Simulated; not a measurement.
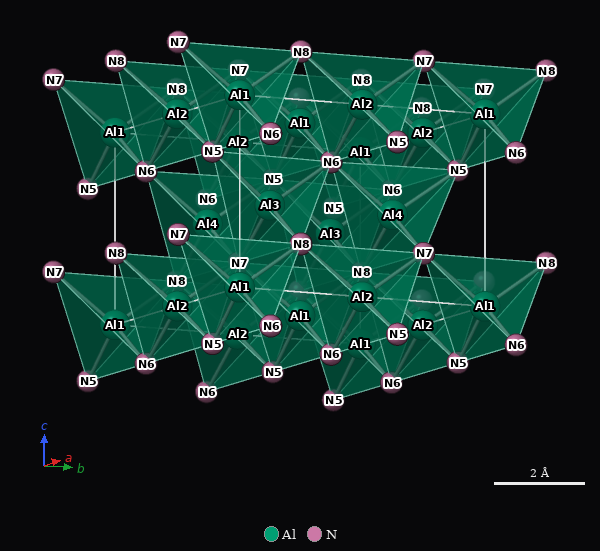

The input geometry of the first run (polyhedral view of the cell 2 times as large as that of the calculation, set on its symmetry axes, seen at an oblique angle; polyhedra are completed across the faces of the cell; atoms are numbered from 1 in the order of the input). An atom can appear more than once, as a periodic image.

# AlN: one change and its effect

System: AlN (Cm, 8 atoms in the cell).
Method of the first run: DFT r2SCAN, scalar-relativistic, plane waves, PAW, no spin polarisation.

The structure derives from a Materials Project entry. Text and figures count atoms from 1; the logs count them from 0 in places.

**Input, the first run**
```yaml
crystal:
  lattice:
    - [4.3698012565, 0.0, 0.0]
    - [0.0, -4.3698012565, 0.0]
    - [0.0, 0.0, -4.3698012565]
  atoms:
    - { symbol: Al, position: [0.0, 0.0, 0.0] }
    - { symbol: Al, position: [0.5, 0.5, 0.0] }
    - { symbol: Al, position: [0.5, 0.0, 0.5] }
    - { symbol: Al, position: [0.0, 0.5, 0.5] }
    - { symbol: "N", position: [0.7823633383, 0.7823633383, 0.75] }
    - { symbol: "N", position: [0.25, 0.25, 0.75] }
    - { symbol: "N", position: [0.25, 0.75, 0.25] }
    - { symbol: "N", position: [0.75, 0.25, 0.25] }
basis:
  ecutwfc: 500
kpoints:
  mp_grid: { grid: [6, 6, 6] }
hamiltonian:
  xc: r2scan
scf:
  occupations: { method: gaussian, width: 0.05 }
output:
  forces: true
  stress: true
  eigenvalues: true
```

Launched with:
```bash
dft run input.yaml --threads 1 --pin off --max-ram 2560MiB --backend cpu --events-out ev --progress --plain --runs-dir out
```

Hardware: 1 thread of Intel Xeon @ 2.50GHz (Skylake/Cascade Lake), 189 GiB of memory available, shared host.

**Output, shortened to warnings, some set-up lines, iterations and results (the first run)**
```
Basis set: ecut = 500 eV, 2103 PW (Γ), exchange–correlation on 128×128×128 points (64 copies of the dense FFT grid, shifted against one another)
Symmetry: 2 space group operations
k-points: 68 of 216 (time reversal used)
Initial density: superposition of atomic densities (neutral atoms: chi_scale 0, normalization atom), corrected by the library's trained network
[...]
SCF iter   1: F=—  HF=-3713.048123 eV  |F-HF|=—  |Δ(HF+E_count)|=         —  Δρ=6.99e-3  dr2=4.48e-2  dr2_τ=6.30e-1  ethr=1.77e-3  ⟨swp⟩=7.5  Hψ=9687  notcnv=0
SCF iter   2: F=—  HF=-3713.330688 eV  |F-HF|=—  |Δ(HF+E_count)|=   2.83e-1  Δρ=5.07e-3  dr2=1.75e-2  dr2_τ=4.28e-4  ethr=1.40e-4  ⟨swp⟩=2.3  Hψ=3578  notcnv=0  defer=264
SCF iter   3: F=—  HF=-3713.327816 eV  |F-HF|=—  |Δ(HF+E_count)|=   2.87e-3  Δρ=1.24e-3  dr2=1.17e-3  dr2_τ=7.28e-5  ethr=5.46e-5  ⟨swp⟩=2.0  Hψ=2471  notcnv=0  defer=128
SCF iter   4: F=—  HF=-3713.327746 eV  |F-HF|=—  |Δ(HF+E_count)|=   7.03e-5  Δρ=3.88e-4  dr2=1.59e-4  dr2_τ=1.57e-5  ethr=3.65e-6  ⟨swp⟩=2.0  Hψ=2425  notcnv=0  defer=128
SCF iter   5: F=—  HF=-3713.327722 eV  |F-HF|=—  |Δ(HF+E_count)|=   2.38e-5  Δρ=1.27e-4  dr2=1.62e-5  dr2_τ=9.26e-7  ethr=4.96e-7  ⟨swp⟩=2.8  Hψ=2628  notcnv=0  defer=128
SCF iter   6: F=—  HF=-3713.327720 eV  |F-HF|=—  |Δ(HF+E_count)|=   1.47e-6  Δρ=4.23e-5  dr2=1.35e-6  dr2_τ=2.17e-7  ethr=5.08e-8  ⟨swp⟩=2.0  Hψ=2374  notcnv=0  defer=128
SCF iter   7: F=-3713.327720 eV  HF=-3713.327720 eV  |F-HF|=4.72e-9  |Δ(HF+E_count)|=   3.89e-8  Δρ=9.08e-6  dr2=6.43e-8  dr2_τ=1.69e-9  ethr=3.13e-10  ⟨swp⟩=8.0  Hψ=6908  …
SCF 1 converged in 7 iterations: F = -3713.327720 eV  dr2 = 6.43e-8
SCF converged after 7 iterations
Free energy (F): -3713.327720 eV
Harris-Foulkes:  -3713.327720 eV  (|F-HF|=4.72e-9)
Internal energy: -3713.327720 eV  (E = F + TS)
E sigma→0 (E₀):  -3713.327720 eV
Fermi energy:    8.722036 eV
--- Per-component energies (eV) ---
  E_band       = 45.764058
  E_kinetic    = 642.305561
  E_local      = -898.159293  (includes V_loc(G=0)·N_el)
  E_nonlocal   = 217.653397
  E_hartree    = 314.563641
  E_xc         = -395.358314
  E_vxc        = -476.518377  (∫ρ·V_xc dr)
  E_paw        = -2410.010300  (= ΣΔE_a)
  E_vpaw       = -94.230408  (= ΣTr[D̂ρ^β])
  E_aug_tail   = 0.000071  (compensation charges beyond the density's cutoff)
  E_vtau       = 25.580595  (kinetic-family band-sum trace: ∫τ·v_τ [+ j·A + Jᵃ·Aᵃ] dr)
  E_ewald      = -1183.963793
  E_core_change = -0.358691  (= ΣΔE_core)
  E_smearing   = -0.000000  (= −TS)
  E_closure    = -0.000000  (closes the sum)
  Σ components = -3713.327720   (vs F -3713.327720, Δ=0.00e0)
--- Forces (eV/Å), atoms counted from 1 ---
  atom   1  Al     1.35062310    -1.35062310    -1.32335707
  atom   2  Al     0.47439387    -0.47439387     0.22249216
  atom   3  Al     0.25069779    -0.18674797    -0.06640578
  atom   4  Al     0.18674797    -0.25069779    -0.06640578
  atom   5  N     -3.05581712     3.05581712     1.22833968
  atom   6  N      0.44546452    -0.44546452    -0.00070758
  atom   7  N      0.43240252     0.08449841     0.00301970
  atom   8  N     -0.08449841    -0.43240252     0.00301970
  max |Σ_I F_I| component: 1.42e-5 eV/Å
--- Stress (GPa, compression-positive) ---
        1.003726      -1.518776      -2.642762
       -1.518776       1.003726       2.642762
       -2.642565       2.642565       2.363185
  P = ⅓ Tr σ = 1.4569 GPa (14.569 kbar)
```

The second run used a changed input.

**The two runs side by side**

```csv
quantity,the first run,the second run
outcome,converged,converged
free energy per atom (eV),−464.1660,−464.2057
gap on the mesh (eV),3.77,3.86
pressure (GPa),1.46,0.36
largest force (eV/Å),4.493,2.099
SCF iterations,7,7
irreducible k-points,68,68
plane waves at Γ,2103,2103
wall time (shared host),44 s,42 s
```

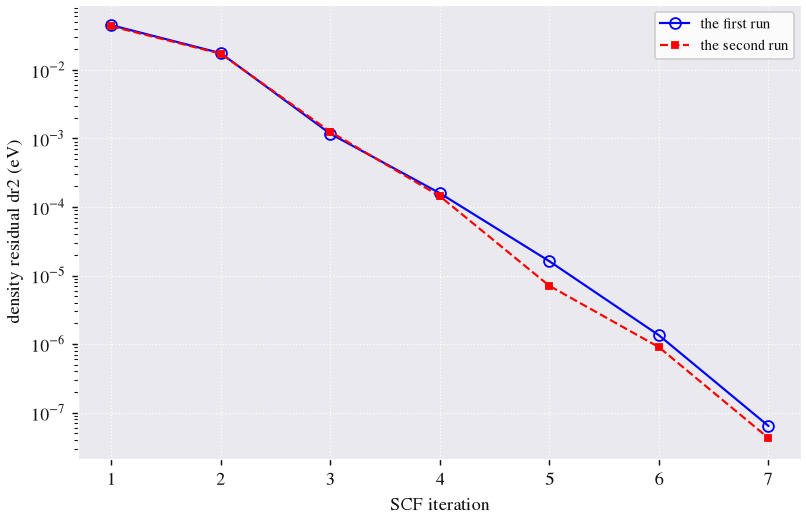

Convergence of the two runs: density residual dr2 against the SCF iteration. The first run takes 7 iterations in all, and the second run takes 7.

Which change of the input explains these differences?

The change (lines with − go, lines with + come):
```diff
-    - { symbol: "N", position: [0.7823633383, 0.7823633383, 0.75] }
+    - { symbol: "N", position: [0.7338183309, 0.7338183309, 0.75] }
```

With the same functional and potentials, the second run lies 39.7 meV per atom lower. The gap on the mesh goes from 3.77 to 3.86 eV. The pressure goes from 1.46 to 0.36 GPa. The largest force goes from 4.493 to 2.099 eV/Å. The number of SCF iterations is the same.

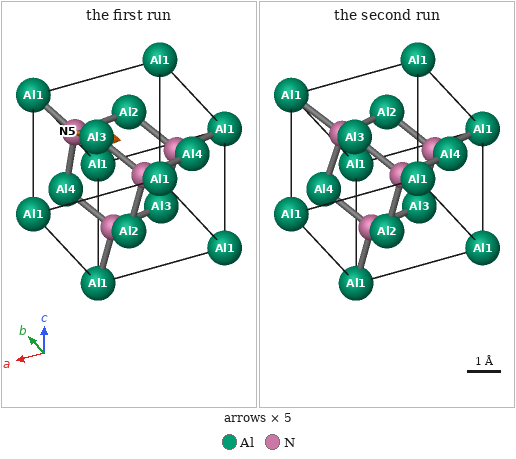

The two input geometries at one scale (ball-and-stick view of the cell of the calculation, seen at an oblique angle). The orange arrows on the first give the shifts of the atoms relative to the cell, magnified 5 times. An N atom moves most: 0.30 Å. Al stays in place. The cell stays as it was. Among the contacts that change: Al–N 2.059 → 1.811 Å, Al–N 1.733 → 1.975 Å, Al–N 1.903 → 1.895 Å.

**Output, shortened to warnings, some set-up lines, iterations and results (the second run)**
```
Basis set: ecut = 500 eV, 2103 PW (Γ), exchange–correlation on 128×128×128 points (64 copies of the dense FFT grid, shifted against one another)
Symmetry: 2 space group operations
k-points: 68 of 216 (time reversal used)
Initial density: superposition of atomic densities (neutral atoms: chi_scale 0, normalization atom), corrected by the library's trained network
[...]
SCF iter   1: F=—  HF=-3713.364945 eV  |F-HF|=—  |Δ(HF+E_count)|=         —  Δρ=6.93e-3  dr2=4.32e-2  dr2_τ=6.24e-1  ethr=1.77e-3  ⟨swp⟩=7.4  Hψ=9528  notcnv=0
SCF iter   2: F=—  HF=-3713.648631 eV  |F-HF|=—  |Δ(HF+E_count)|=   2.84e-1  Δρ=5.05e-3  dr2=1.72e-2  dr2_τ=4.17e-4  ethr=1.35e-4  ⟨swp⟩=2.3  Hψ=3579  notcnv=0  defer=264
SCF iter   3: F=—  HF=-3713.645737 eV  |F-HF|=—  |Δ(HF+E_count)|=   2.89e-3  Δρ=1.28e-3  dr2=1.25e-3  dr2_τ=6.85e-5  ethr=5.38e-5  ⟨swp⟩=2.0  Hψ=2472  notcnv=0  defer=128
SCF iter   4: F=—  HF=-3713.645648 eV  |F-HF|=—  |Δ(HF+E_count)|=   8.84e-5  Δρ=3.64e-4  dr2=1.44e-4  dr2_τ=1.20e-5  ethr=3.89e-6  ⟨swp⟩=2.0  Hψ=2420  notcnv=0  defer=128
SCF iter   5: F=—  HF=-3713.645629 eV  |F-HF|=—  |Δ(HF+E_count)|=   1.94e-5  Δρ=9.10e-5  dr2=7.09e-6  dr2_τ=5.33e-7  ethr=4.51e-7  ⟨swp⟩=2.7  Hψ=2641  notcnv=0  defer=128
SCF iter   6: F=—  HF=-3713.645629 eV  |F-HF|=—  |Δ(HF+E_count)|=   1.43e-7  Δρ=3.49e-5  dr2=9.04e-7  dr2_τ=1.45e-7  ethr=2.22e-8  ⟨swp⟩=2.0  Hψ=2235  notcnv=0  defer=128
SCF iter   7: F=-3713.645629 eV  HF=-3713.645629 eV  |F-HF|=6.08e-9  |Δ(HF+E_count)|=   9.40e-8  Δρ=7.24e-6  dr2=4.28e-8  dr2_τ=1.17e-9  ethr=3.13e-10  ⟨swp⟩=8.3  Hψ=6829  …
SCF 1 converged in 7 iterations: F = -3713.645629 eV  dr2 = 4.28e-8
SCF converged after 7 iterations
Free energy (F): -3713.645629 eV
Harris-Foulkes:  -3713.645629 eV  (|F-HF|=6.08e-9)
Internal energy: -3713.645629 eV  (E = F + TS)
E sigma→0 (E₀):  -3713.645629 eV
Fermi energy:    8.694040 eV
--- Per-component energies (eV) ---
  E_band       = 45.654794
  E_kinetic    = 641.948994
  E_local      = -895.219568  (includes V_loc(G=0)·N_el)
  E_nonlocal   = 217.345099
  E_hartree    = 313.290683
  E_xc         = -395.316984
  E_vxc        = -476.459473  (∫ρ·V_xc dr)
  E_paw        = -2409.901880  (= ΣΔE_a)
  E_vpaw       = -94.118639  (= ΣTr[D̂ρ^β])
  E_aug_tail   = 0.000068  (compensation charges beyond the density's cutoff)
  E_vtau       = 25.572900  (kinetic-family band-sum trace: ∫τ·v_τ [+ j·A + Jᵃ·Aᵃ] dr)
  E_ewald      = -1185.433351
  E_core_change = -0.358691  (= ΣΔE_core)
  E_smearing   = -0.000000  (= −TS)
  E_closure    = 0.000000  (closes the sum)
  Σ components = -3713.645629   (vs F -3713.645629, Δ=0.00e0)
--- Forces (eV/Å), atoms counted from 1 ---
  atom   1  Al    -0.32068026     0.32068026     0.19767911
  atom   2  Al    -0.53808672     0.53808672    -0.46444005
  atom   3  Al    -0.09964071     0.11631789    -0.01717012
  atom   4  Al    -0.11631789     0.09964071    -0.01717012
  atom   5  N      1.46918974    -1.46918974     0.29976935
  atom   6  N     -0.21948359     0.21948359    -0.00017540
  atom   7  N     -0.21785634    -0.04286917     0.00075327
  atom   8  N      0.04286917     0.21785634     0.00075327
  max |Σ_I F_I| component: 6.59e-6 eV/Å
--- Stress (GPa, compression-positive) ---
        0.251328      -0.384848       1.205294
       -0.384848       0.251328      -1.205294
        1.205251      -1.205251       0.569852
  P = ⅓ Tr σ = 0.3575 GPa (3.575 kbar)
```
